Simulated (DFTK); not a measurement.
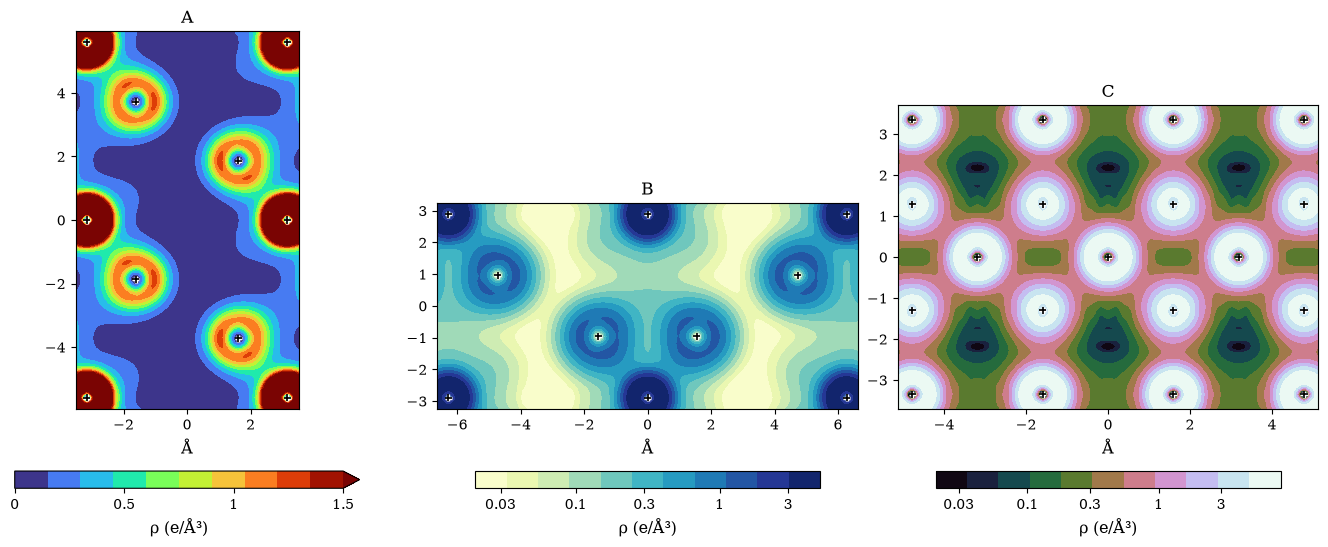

The valence pseudo-density of 3 systems, each on a plane through atoms (crosses mark nuclei in the plane).

Computed with Kohn-Sham DFT of a periodic cell, PBE, dojo.nc.sr.PBE.v0_4_1.standard.upf (DFTK).

System 1: TaS2, the (110) plane of the conventional cell. Space group P6₃/mmc; a structure from a database of computed crystals, not necessarily the ambient phase.

System 2: SnO2, the (110) plane of the conventional cell. Space group P4₂/mnm; computed pressure about 12 GPa in this cell.

System 3: MoS2, the (110) plane of the conventional cell. Space group P-3m1; a structure from a database of computed crystals, not necessarily the ambient phase.

Match each panel to its system.

Panel A is system 3, MoS2: the plane holds Mo and S. Mo–S (2.42 Å): ρ at the midpoint is about 0.56 e/Å³. Panel B is system 1, TaS2: the plane holds Ta and S. Ta–S (2.47 Å): ρ at the midpoint is about 0.54 e/Å³. Panel C is system 2, SnO2: the plane holds Sn and O. Sn–O (2.06 Å): ρ is about 0.65 e/Å³ halfway.

Cost: 3 timed runs behind this (PBE single point; inputs of 3 to 6 atoms) took 5.2 to 7.7 min of wall time each, on one thread of various AMD EPYC and Intel Xeon processors. Launch command: `julia --threads=1 run.jl`. The hosts were shared with other jobs, which can slow a run.
